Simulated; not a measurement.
Consider Mo₁₂HI (slab).

Input

```
crystal:
  lattice:
    - [5.4216946106, 0.0, 0.0]
    - [-1.8072315369, 5.1116226996, 0.0]
    - [0.0, 0.0, 22.5151951124]
  atoms:
    - { symbol: Mo, position: [0.25, 0.25, 0.3553155973] }
    - { symbol: Mo, position: [0.25, 0.75, 0.3553155973] }
    - { symbol: Mo, position: [0.75, 0.25, 0.3553155973] }
    - { symbol: Mo, position: [0.75, 0.75, 0.3553155973] }
    - { symbol: Mo, position: [0.5, 0.5, 0.4505337635] }
    - { symbol: Mo, position: [0.5, 0.0, 0.4505337635] }
    - { symbol: Mo, position: [0.0, 0.5, 0.4505337635] }
    - { symbol: Mo, position: [0.0, 0.0, 0.4505337635] }
    - { symbol: Mo, position: [0.75, 0.75, 0.5457457712] }
    - { symbol: Mo, position: [0.75, 0.25, 0.5457457712] }
    - { symbol: Mo, position: [0.25, 0.75, 0.5457457712] }
    - { symbol: Mo, position: [0.25, 0.25, 0.5457457712] }
    - { symbol: I, position: [0.2539494933, 0.5691566696, 0.7060108714] }
    - { symbol: H, position: [0.25, 0.25, 0.702084634] }
basis:
  ecutwfc: 420
kpoints:
  mp_grid: { grid: [4, 4, 1] }
hamiltonian:
  xc: pbe
  dispersion: d3bj
scf:
  occupations: { method: gaussian, width: 0.1 }
output:
  forces: true
  eigenvalues: true
  write_density: true
  write_potential: true
  elf: true
  volumetric_format: npy
relax:
  adjacent_minimum: "off"
  f_tol: 0.04
  max_steps: 100
  constraints: [{ sites: [0, 1, 2, 3] }]
efield:
  axis: 3
  dipole_correction: true
  ramp_width: 0.04
```

Run with:

```sh
dft run input.yaml --threads 4 --pin off --max-ram 12288MiB --backend cpu --events-out ev --progress --plain --runs-dir out
```

The fields are those of the relaxed geometry.

Computed without spin polarisation.

Method: DFT PBE+D3(BJ), scalar-relativistic, plane waves, PAW.

Predict the valence pseudo-density and electron localisation function between the atoms.

Mo–I (2.79 Å): the density is about 0.37 e/Å³ at the midpoint; the ELF is about 0.40 at the midpoint.

Does the calculation give a band gap?

It has no gap at the Fermi level at this level of theory.

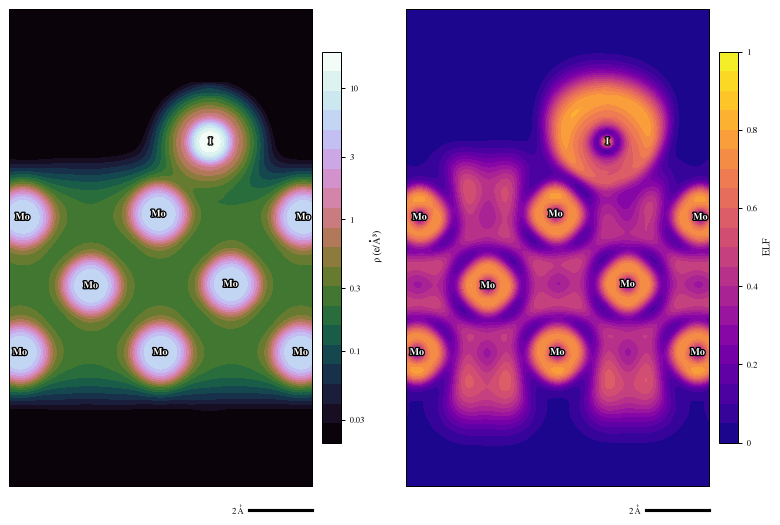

Computed valence pseudo-density and electron localisation function on the (110) plane of the calculation cell, a cut from vacuum to vacuum, in this order. 

Core electrons are frozen (PAW), and the valence fields are smoothed inside the atomic spheres.

Cost: the PBE+D3(BJ) relaxation behind this (14 atoms in its input) needed 3.6 min on 4 threads of AMD EPYC 9R45 (Zen 5), with a peak memory of 1.9 GiB. The host was shared, and the program was a development build.
